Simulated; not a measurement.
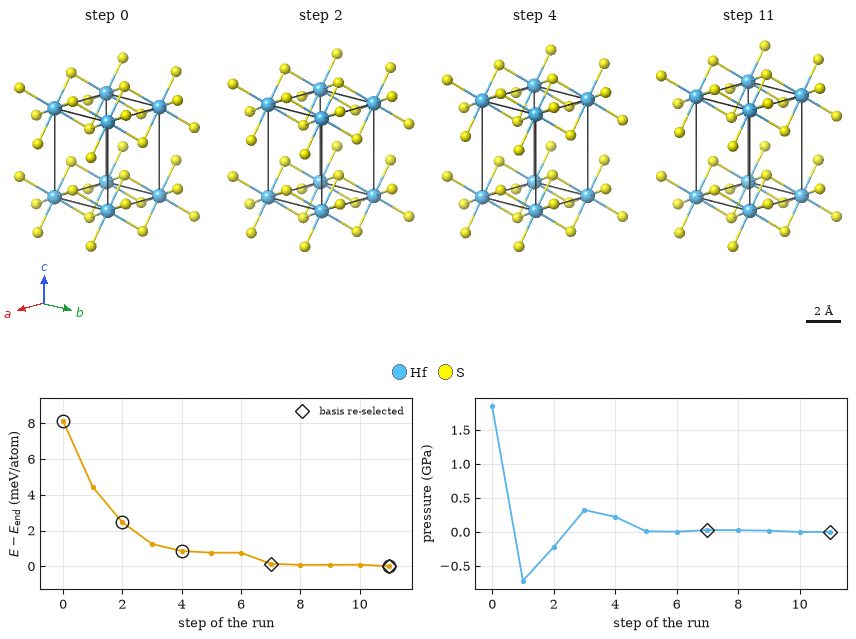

Frames of a relaxation of solid HfS2 (set up in P-3m1), marked on the history of the run. The picture is a ball-and-stick view of the cell of the calculation, seen from a free direction.

Level of theory: DFT PBE, scalar-relativistic, plane waves, PAW. Settings: plane-wave cutoff 420 eV; k-point mesh 12 × 12 × 6; occupations gaussian; smearing width 0.02 eV; no spin polarisation; cell and atoms relaxed; force threshold 0.005 eV/Å; at most 80 steps.

Question: Describe the path.

Answer: The largest moves relative to the cell, 0.17 Å, are those of S atoms. Hf stays in place. The drawn cell changes as follows: a = b 3.640 → 3.651 Å (+0.3 %), c 6.056 → 6.857 Å (+13.2 %); the volume changes by +14.0 %. Near-neighbour distances that change, for instance: Hf–S 2.541 → 2.557 Å. The space group stays P-3m1 (No. 164). After 9 accepted moves (11 points after the start) the energy has fallen by 8.1 meV per atom. Largest force component: 0.22 eV/Å at the start, 0.001 eV/Å at the end. Pressure: 1.85 GPa at the start and 0.00 GPa at the end. The SCF was repeated twice at an unchanged geometry on a basis and grid sized afresh for the cell, which shifted the energy by 0.6 meV per atom at most. Energy changes below include the shifts from bases selected anew. From step 0 to 2: S atoms move most (0.05 Å), volume +5.9 %, energy −5.7 meV per atom. From step 2 to 4: S atoms move most (0.05 Å), volume +3.2 %, energy −1.6 meV per atom. From step 4 to 11: S atoms move most (0.06 Å), volume +4.3 %, energy −0.9 meV per atom.

Limits of the set-up: without a dispersion correction the spacing of layers or molecules that only dispersion holds together is unreliable.

A run of the PBE cell relaxation behind this (3 atoms in its input) needed 96 s (wall time) on one thread of Intel Xeon at 2.8 GHz (Skylake/Cascade Lake), with a peak memory of 0.51 GiB. Launch command: `dft run input.yaml --threads 1 --pin off --max-ram 3072MiB --backend cpu --events-out ev --progress --plain --runs-dir out`. The host was shared with other jobs. The program was a development build.
